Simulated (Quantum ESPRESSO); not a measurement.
Molecular dynamics of Al$_{2}$O$_{3}$ (part 3 of 3)

Al$_{2}$O$_{3}$ (5 atoms in the cell); Kohn-Sham DFT of a periodic cell, PBE with rVV10, PseudoDojo 0.5 SR PBE stringent, no spin polarisation (Quantum ESPRESSO 7.5); cutoff 1251.72 eV, 4×4×1 k-mesh, cold smearing of 0.1 eV. The structure derives from a Materials Project entry.

Geometry of the input (Å; fractional positions):
```
2.8843  0.0000  0.0000
-1.4422  2.4979  0.0000
0.0000  0.0000  9.3368
Al 0.0017  0.9942  0.1515
Al 0.0017  0.9942  0.8515
O  0.3322  0.6706  0.2213
O  0.6656  0.3372  0.9990
O  0.3322  0.6706  0.7767
```

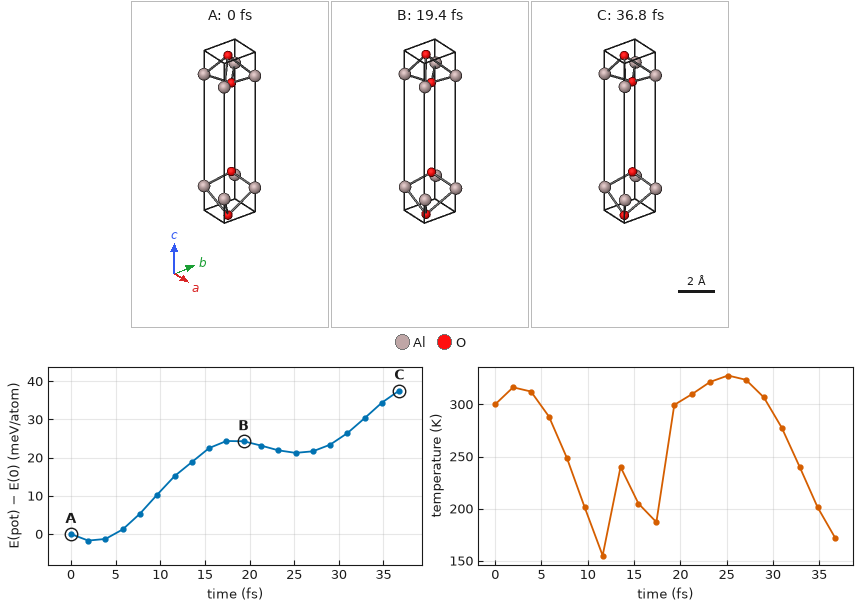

Frames of the molecular dynamics (ball-and-stick, simulation cell, seen slightly off an axis) above the curves, on which the letters mark them. The trajectory kept here has 20 frames over 36.767 fs. The temperature starts at 300 K, ranges from 155 to 328 K and averages 278 K over the second half. The potential energy ends 37.6 meV/atom above its first value. With the common drift removed, the root-mean-square displacement is 0.13 Å, and O4 has moved furthest (0.21 Å).

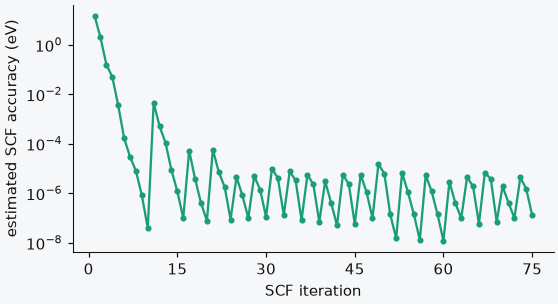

Convergence of the self-consistent field: estimated SCF accuracy against the iteration. The field takes 75 iterations in all.

Timing: the Quantum ESPRESSO run behind this (5 atoms in its input) needed 2.6 min (wall time) on one thread of Intel Xeon Platinum 8375C (Ice Lake). The command was `OMP_NUM_THREADS=1 pw.x -in pw.in > pw.out`. The host was shared with other jobs.
